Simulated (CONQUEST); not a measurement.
## Molecular dynamics, with input and output: AlRh (part 1 of 2)

System: AlRh (Pm-3m, 2 atoms in the cell).
Method: Kohn-Sham DFT of a periodic cell, PBE, PseudoDojo NC PBEsol, no spin polarisation (CONQUEST 1.3).

The structure derives from a Materials Project entry.

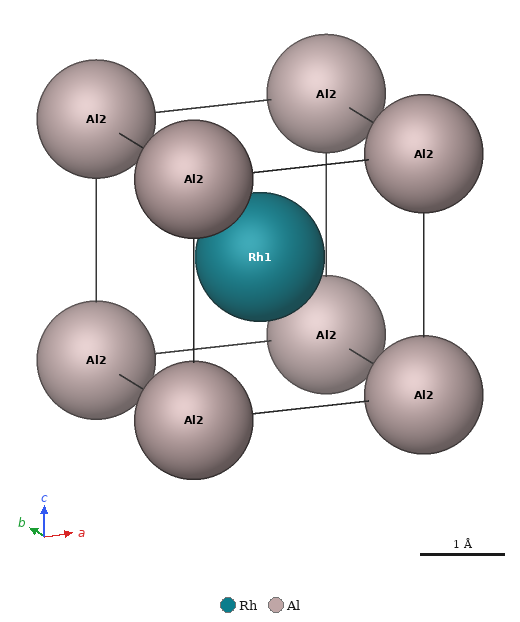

Fig. 1: The input geometry (spheres-only view of the cell of the calculation, seen slightly off an axis; atoms are numbered from 1 in the order of the input).

Key numbers

- outcome: finished
- mean temperature over the second half: 127 K
- trajectory: 11 frames kept, 20 fs
- space group of the start (tolerance 0.01 Å): Pm-3m (221)
- electrons treated: 20
- potential energy (free energy of the electrons) (last step): −3256.2011 eV
- Fermi energy of the self-consistent step (last step): −5.222 eV
- gap on the k-point mesh (last step): none (metallic)
- final volume (last step): 26.39 Å³
- hardware: 1 thread of AMD EPYC (Zen 5), 16 GiB of memory available, shared host

Notes

Further notes kept with the run: read_and_write: Functional in input file differs to pseudopotential but proceeding: 101 -116133. Points of doubt noted for this run: potential of other functional; small atomic basis. So short a trajectory is not equilibrated.

Input
```
IO.Title AlRh
IO.Coordinates coords.dat
IO.FractionalAtomicCoords F
IO.Iprint 2
IO.Iprint_init 1
General.NumberOfSpecies 2
General.PseudopotentialType hamann
General.FunctionalType 101
General.DifferentFunctional T
AtomMove.TypeOfRun md
Grid.GridCutoff 120
DM.SolutionMethod diagon
Diag.MPMesh T
Diag.GammaCentred T
Diag.MPMeshX 5
Diag.MPMeshY 5
Diag.MPMeshZ 5
Diag.kT 0.00099223
minE.SCTolerance 1e-5
SC.MaxIters 100
IO.AtomChargeOutput T
AtomMove.NumSteps 10
AtomMove.WriteExtXYZ T
AtomMove.OutputFreq 1
AtomMove.WriteXSF F
AtomMove.IonTemperature 300
AtomMove.Timestep 2
MD.Ensemble nvt
General.RNGSeed 582
MD.Thermostat svr
MD.tauT 20
%block ChemicalSpeciesLabel
1 102.910 Rh
2 26.980 Al
%endblock
```

Launched with:
```bash
Conquest
```

Output
```
Simulation cell dimensions:     5.6263 a0 x     5.6263 a0 x     5.6263 a0

      Atomic coordinates (a0)
         Atom         X         Y         Z  Species
            1    2.8132    2.8132    2.8132        1
            2    0.0000    0.0000    0.0000        2

         Monkhorst-Pack mesh:   5 x   5 x   5 gamma-centred
        This calculation includes non-local pseudopotentials,
         with a maximum core radius of      8.23709393

    Job title: AlRh
    Job to be run: NVT MD run for    10 steps
      Initial ion temperature:   300.000K

    Ground state search:
      Support functions represented with PAO basis
      1:1 PAO to SF mapping
      Non-spin-polarised electrons
      Solving for the K matrix using diagonalisation
      Using Fermi-Dirac smearing

    Integration grid size:     32 x   32 x   32

    Integration grid spacing:  0.176 a0 x 0.176 a0 x 0.176 a0

    Number of species:  2
    --------------------------------------------------------
    |   #  mass (au)  Charge (e)  SF Rad (a0)  NSF  Label  |
    --------------------------------------------------------
    |   1    102.910      17.000        7.912   10  Rh     |
    |   2     26.980       3.000        8.439    4  Al     |
    --------------------------------------------------------
          SCF tolerance:                 0.00001000
          SCF iterations:               100

    The functional used will be GGA PBE96

           radial cut-off to be used is taken to be max PAO cut-off radius for this species:    7.659406

           greatest ang. mom. for making density from PAOs:  2

           radial cut-off to be used is taken to be max PAO cut-off radius for this species:    8.237094

           greatest ang. mom. for making density from PAOs:  1
    Minimum blocs/proc is      512. Maximum blocs/proc is      512
    set_atom_dens: In set_atomic_density, electrons :      20.000000000000
 matrix_size & matrix_size_padH =           14          14

    Screened ion int: energy:     -94.784149944309 Ha

    md_run: starting MD run with     10 steps
    init_md: MD ensemble is nvt
    init_vel: initial kinetic energy is     300.000 K
    init_thermo: starting
    init_thermo: Thermostat type: svr
    init_thermo: Extended system: F
    init_thermo:Target temperature        T_ext =     300.00
    init_thermo:Coupling time period      tau_T =      20.00
    init_baro:Barostat type:   none
    init_baro:Extended system: F
      PulayMixSC: Starting Pulay mixing, A_up =  0.500 A_dn =  0.500
      PulayMixSC: Spin non-polarised calculation.
          Harris-Foulkes Energy            :      -119.667459629660897 Ha
          Free Energy (E-TS)               :      -119.667580890467960 Ha
      PulayMixSC: Pulay iteration     1 residual:              0.13280E-02
          Harris-Foulkes Energy            :      -119.667295492560243 Ha
          Free Energy (E-TS)               :      -119.667416754654710 Ha
      PulayMixSC: Pulay iteration     2 residual:              0.66413E-03
          Harris-Foulkes Energy            :      -119.667271360052922 Ha
          Free Energy (E-TS)               :      -119.667392620507130 Ha
      PulayMixSC: Pulay iteration     3 residual:              0.17482E-03
          Harris-Foulkes Energy            :      -119.667247444033620 Ha
          Free Energy (E-TS)               :      -119.667368706283398 Ha
      PulayMixSC: Pulay iteration     4 residual:              0.61949E-05
      PulayMixSC: Reached SCF tolerance of  0.61949E-05 after      4 iterations
      | Number of electrons      =        20.000013
      | GS Energy as E-(1/2)TS   =      -119.667308075158502 Ha
      | Free Energy as E-TS      =      -119.667368706283398 Ha
      |* Harris-Foulkes energy   =      -119.667247444033620 Ha
      |* DFT total energy        =      -119.667247441348835 Ha

      force: Maximum force :        0.00000000(Ha/a0) on atom         1 in z direction
      force: Force Residual:        0.00000000 Ha/a0
      force: Total stress:        -26.10274107   -26.10274107   -26.10274107 GPa
      force: Average pressure:     26.10274107 GPa

      get_E_and_F: Change in energy during last step of electronic optimisation:  0.23916E-04

    MD step:      0 KE:         0.00285009 Ha IntEnergy:        -119.66724744 Ha TotalEnergy:        -119.66439736 Ha
    Ionic temperature       :    300.00000000 K
    write_md_data: starting

    md_run: iteration     1
    integrate_pt: first call
    update_pos_and_box: starting

    Screened ion int: energy:     -94.783854175919 Ha

      PulayMixSC: Starting Pulay mixing, A_up =  0.500 A_dn =  0.500
      PulayMixSC: Spin non-polarised calculation.
          Harris-Foulkes Energy            :      -119.667204665231949 Ha
          Free Energy (E-TS)               :      -119.667325927250346 Ha
      PulayMixSC: Pulay iteration     1 residual:              0.43050E-04
          Harris-Foulkes Energy            :      -119.667203787046901 Ha
          Free Energy (E-TS)               :      -119.667325048041349 Ha
      PulayMixSC: Pulay iteration     2 residual:              0.19579E-04
          Harris-Foulkes Energy            :      -119.667203823774074 Ha
          Free Energy (E-TS)               :      -119.667325083649658 Ha
      PulayMixSC: Pulay iteration     3 residual:              0.27428E-05
      PulayMixSC: Reached SCF tolerance of  0.27428E-05 after      3 iterations
      | Number of electrons      =        20.000013
      | GS Energy as E-(1/2)TS   =      -119.667264453711866 Ha
      | Free Energy as E-TS      =      -119.667325083649658 Ha
      |* Harris-Foulkes energy   =      -119.667203823774074 Ha
      |* DFT total energy        =      -119.667203809277993 Ha

      force: Maximum force :        0.00210997(Ha/a0) on atom         1 in z direction
      force: Force Residual:        0.00292686 Ha/a0
      force: Total stress:        -26.05726330   -26.02504430   -26.02382696 GPa
      force: Average pressure:     26.03537819 GPa

      get_E_and_F: Change in energy during last step of electronic optimisation: -0.36727E-07
    integrate_pt: second call

    MD step:      1 KE:         0.00280487 Ha IntEnergy:        -119.66720382 Ha TotalEnergy:        -119.66439895 Ha
    Ionic temperature       :    295.24039882 K
    Maximum force:               0.00210997 Ha/a0
    Force Residual:              0.00292686 Ha/a0
    Energy change:               0.00004362 Ha
    Conserved quantity H'   :   -119.66439895 Ha
    Components of conserved quantity
    Kinetic energy          :      0.00280487 Ha
    Potential energy        :   -119.66720382 Ha
    SVR energy              :     -0.00413175 Ha

      Simulation cell dimensions:     5.6263 a0 x     5.6263 a0 x     5.6263 a0

      Atomic coordinates (a0)
         Atom         X         Y         Z  Species
            1    2.8107    2.8092    2.8178        1
            2    0.0092    0.0153    5.6087        2
    get_T_and_KE: KE:     0.004871 Ha
    get_T_and_KE: T:    512.694055 K
    get_P_and_stress:  P:    26.571777 GPa
    get_P_and_stress: PV:     0.000000 Ha
    write_md_data: starting

    md_run: iteration     2
    integrate_pt: first call
    update_pos_and_box: starting

    Screened ion int: energy:     -94.782585523484 Ha

      PulayMixSC: Starting Pulay mixing, A_up =  0.500 A_dn =  0.500
      PulayMixSC: Spin non-polarised calculation.
          Harris-Foulkes Energy            :      -119.667014682801565 Ha
          Free Energy (E-TS)               :      -119.667135942519309 Ha
      PulayMixSC: Pulay iteration     1 residual:              0.55827E-04
          Harris-Foulkes Energy            :      -119.667013130014141 Ha
          Free Energy (E-TS)               :      -119.667134388333707 Ha
      PulayMixSC: Pulay iteration     2 residual:              0.25419E-04
          Harris-Foulkes Energy            :      -119.667012090276501 Ha
          Free Energy (E-TS)               :      -119.667133350632355 Ha
      PulayMixSC: Pulay iteration     3 residual:              0.22689E-05
      PulayMixSC: Reached SCF tolerance of  0.22689E-05 after      3 iterations
      | Number of electrons      =        20.000015
      | GS Energy as E-(1/2)TS   =      -119.667072720454428 Ha
      | Free Energy as E-TS      =      -119.667133350632355 Ha
      |* Harris-Foulkes energy   =      -119.667012090276501 Ha
      |* DFT total energy        =      -119.667012084329201 Ha

      force: Maximum force :        0.00466041(Ha/a0) on atom         1 in z direction
      force: Force Residual:        0.00655003 Ha/a0
      force: Total stress:        -26.25487276   -26.20580656   -26.19597953 GPa
      force: Average pressure:     26.21888628 GPa

      get_E_and_F: Change in energy during last step of electronic optimisation:  0.10397E-05
    integrate_pt: second call

    MD step:      2 KE:         0.00467903 Ha IntEnergy:        -119.66701209 Ha TotalEnergy:        -119.66233306 Ha
    Ionic temperature       :    492.51390563 K
    Maximum force:               0.00466041 Ha/a0
    Force Residual:              0.00655003 Ha/a0
    Energy change:               0.00019173 Ha
    Conserved quantity H'   :   -119.66646481 Ha
    Components of conserved quantity
    Kinetic energy          :      0.00467903 Ha
    Potential energy        :   -119.66701209 Ha
    SVR energy              :     -0.00877529 Ha

      Simulation cell dimensions:     5.6263 a0 x     5.6263 a0 x     5.6263 a0

      Atomic coordinates (a0)
         Atom         X         Y         Z  Species
            1    2.8076    2.8040    2.8238        1
            2    0.0212    0.0351    5.5859        2
    get_T_and_KE: KE:     0.007001 Ha
    get_T_and_KE: T:    736.902982 K
    get_P_and_stress:  P:    26.989860 GPa
    get_P_and_stress: PV:     0.000000 Ha
    write_md_data: starting

    md_run: iteration     3
    integrate_pt: first call
    update_pos_and_box: starting

    Screened ion int: energy:     -94.779762522828 Ha

      PulayMixSC: Starting Pulay mixing, A_up =  0.500 A_dn =  0.500
      PulayMixSC: Spin non-polarised calculation.
          Harris-Foulkes Energy            :      -119.666590648579145 Ha
          Free Energy (E-TS)               :      -119.666711898714198 Ha
      PulayMixSC: Pulay iteration     1 residual:              0.67090E-04
          Harris-Foulkes Energy            :      -119.666587976207836 Ha
          Free Energy (E-TS)               :      -119.666709226050855 Ha
      PulayMixSC: Pulay iteration     2 residual:              0.30426E-04
          Harris-Foulkes Energy            :      -119.666587287967175 Ha
          Free Energy (E-TS)               :      -119.666708537960233 Ha
      PulayMixSC: Pulay iteration     3 residual:              0.43353E-05
      PulayMixSC: Reached SCF tolerance of  0.43353E-05 after      3 iterations
      | Number of electrons      =        20.000013
      | GS Energy as E-(1/2)TS   =      -119.666647912963711 Ha
      | Free Energy as E-TS      =      -119.666708537960233 Ha
      |* Harris-Foulkes energy   =      -119.666587287967175 Ha
      |* DFT total energy        =      -119.666587252331283 Ha

      force: Maximum force :        0.00764505(Ha/a0) on atom         1 in z direction
      force: Force Residual:        0.01090348 Ha/a0
      force: Total stress:        -26.38529392   -26.30783971   -26.27376527 GPa
      force: Average pressure:     26.32229963 GPa

      get_E_and_F: Change in energy during last step of electronic optimisation:  0.68824E-06
    integrate_pt: second call

    MD step:      3 KE:         0.00657663 Ha IntEnergy:        -119.66658729 Ha TotalEnergy:        -119.66001065 Ha
    Ionic temperature       :    692.25574888 K
    Maximum force:               0.00764505 Ha/a0
    Force Residual:              0.01090348 Ha/a0
    Energy change:               0.00042480 Ha
    Conserved quantity H'   :   -119.66878594 Ha
    Components of conserved quantity
    Kinetic energy          :      0.00657663 Ha
    Potential energy        :   -119.66658729 Ha
    SVR energy              :     -0.00819879 Ha

      Simulation cell dimensions:     5.6263 a0 x     5.6263 a0 x     5.6263 a0

      Atomic coordinates (a0)
         Atom         X         Y         Z  Species
            1    2.8039    2.7978    2.8309        1
            2    0.0355    0.0588    5.5586        2
    get_T_and_KE: KE:     0.006288 Ha
    get_T_and_KE: T:    661.914643 K
    get_P_and_stress:  P:    27.014818 GPa
    get_P_and_stress: PV:     0.000000 Ha
    write_md_data: starting

    md_run: iteration     4
    integrate_pt: first call
    update_pos_and_box: starting

    Screened ion int: energy:     -94.775805166786 Ha

      PulayMixSC: Starting Pulay mixing, A_up =  0.500 A_dn =  0.500
      PulayMixSC: Spin non-polarised calculation.
          Harris-Foulkes Energy            :      -119.665992442419594 Ha
          Free Energy (E-TS)               :      -119.666113659468948 Ha
      PulayMixSC: Pulay iteration     1 residual:              0.63126E-04
          Harris-Foulkes Energy            :      -119.665990476273677 Ha
          Free Energy (E-TS)               :      -119.666111692137761 Ha
      PulayMixSC: Pulay iteration     2 residual:              0.28719E-04
          Harris-Foulkes Energy            :      -119.665989634763477 Ha
          Free Energy (E-TS)               :      -119.666110851618299 Ha
      PulayMixSC: Pulay iteration     3 residual:              0.37868E-05
      PulayMixSC: Reached SCF tolerance of  0.37868E-05 after      3 iterations
      | Number of electrons      =        20.000014
      | GS Energy as E-(1/2)TS   =      -119.666050243190881 Ha
      | Free Energy as E-TS      =      -119.666110851618299 Ha
      |* Harris-Foulkes energy   =      -119.665989634763477 Ha
      |* DFT total energy        =      -119.665989609381754 Ha

      force: Maximum force :        0.01066004(Ha/a0) on atom         2 in z direction
      force: Force Residual:        0.01515341 Ha/a0
      force: Total stress:        -27.10907073   -26.87046323   -26.81276586 GPa
      force: Average pressure:     26.93076661 GPa

      get_E_and_F: Change in energy during last step of electronic optimisation:  0.84151E-06
    integrate_pt: second call

    MD step:      4 KE:         0.00569129 Ha IntEnergy:        -119.66598963 Ha TotalEnergy:        -119.66029834 Ha
    Ionic temperature       :    599.06481059 K
    Maximum force:               0.01066004 Ha/a0
    Force Residual:              0.01515341 Ha/a0
    Energy change:               0.00059765 Ha
    Conserved quantity H'   :   -119.66849713 Ha
    Components of conserved quantity
    Kinetic energy          :      0.00569129 Ha
    Potential energy        :   -119.66598963 Ha
    SVR energy              :     -0.00565667 Ha

      Simulation cell dimensions:     5.6263 a0 x     5.6263 a0 x     5.6263 a0

      Atomic coordinates (a0)
         Atom         X         Y         Z  Species
            1    2.8003    2.7919    2.8376        1
            2    0.0489    0.0810    5.5330        2
    get_T_and_KE: KE:     0.004420 Ha
    get_T_and_KE: T:    465.273480 K
    get_P_and_stress:  P:    27.417552 GPa
    get_P_and_stress: PV:     0.000000 Ha
    write_md_data: starting

    md_run: iteration     5
    integrate_pt: first call
    update_pos_and_box: starting

    Screened ion int: energy:     -94.771569611630 Ha

      PulayMixSC: Starting Pulay mixing, A_up =  0.500 A_dn =  0.500
      PulayMixSC: Spin non-polarised calculation.
          Harris-Foulkes Energy            :      -119.665346736274728 Ha
          Free Energy (E-TS)               :      -119.665467894522067 Ha
      PulayMixSC: Pulay iteration     1 residual:              0.53026E-04
          Harris-Foulkes Energy            :      -119.665344998962553 Ha
          Free Energy (E-TS)               :      -119.665466157506970 Ha
      PulayMixSC: Pulay iteration     2 residual:              0.23897E-04
          Harris-Foulkes Energy            :      -119.665344466979349 Ha
          Free Energy (E-TS)               :      -119.665465626566927 Ha
      PulayMixSC: Pulay iteration     3 residual:              0.46770E-05
      PulayMixSC: Reached SCF tolerance of  0.46770E-05 after      3 iterations
      | Number of electrons      =        20.000012
      | GS Energy as E-(1/2)TS   =      -119.665405046773145 Ha
      | Free Energy as E-TS      =      -119.665465626566927 Ha
      |* Harris-Foulkes energy   =      -119.665344466979349 Ha
      |* DFT total energy        =      -119.665344423444481 Ha

      force: Maximum force :        0.01322677(Ha/a0) on atom         2 in z direction
      force: Force Residual:        0.01866870 Ha/a0
      force: Total stress:        -27.30847912   -27.02122703   -26.93366852 GPa
      force: Average pressure:     27.08779156 GPa

      get_E_and_F: Change in energy during last step of electronic optimisation:  0.53198E-06
    integrate_pt: second call

    MD step:      5 KE:         0.00377655 Ha IntEnergy:        -119.66534447 Ha TotalEnergy:        -119.66156792 Ha
    Ionic temperature       :    397.51932661 K
    Maximum force:               0.01322677 Ha/a0
    Force Residual:              0.01866870 Ha/a0
    Energy change:               0.00064517 Ha
    Conserved quantity H'   :   -119.66722459 Ha
    Components of conserved quantity
    Kinetic energy          :      0.00377655 Ha
    Potential energy        :   -119.66534447 Ha
    SVR energy              :     -0.00080360 Ha

      Simulation cell dimensions:     5.6263 a0 x     5.6263 a0 x     5.6263 a0

      Atomic coordinates (a0)
         Atom         X         Y         Z  Species
            1    2.7974    2.7871    2.8432        1
            2    0.0600    0.0994    5.5118        2
    get_T_and_KE: KE:     0.001350 Ha
    get_T_and_KE: T:    142.102095 K
    get_P_and_stress:  P:    27.236464 GPa
    get_P_and_stress: PV:     0.000000 Ha
    write_md_data: starting

    md_run: iteration     6
    integrate_pt: first call
    update_pos_and_box: starting

    Screened ion int: energy:     -94.768975415998 Ha
```
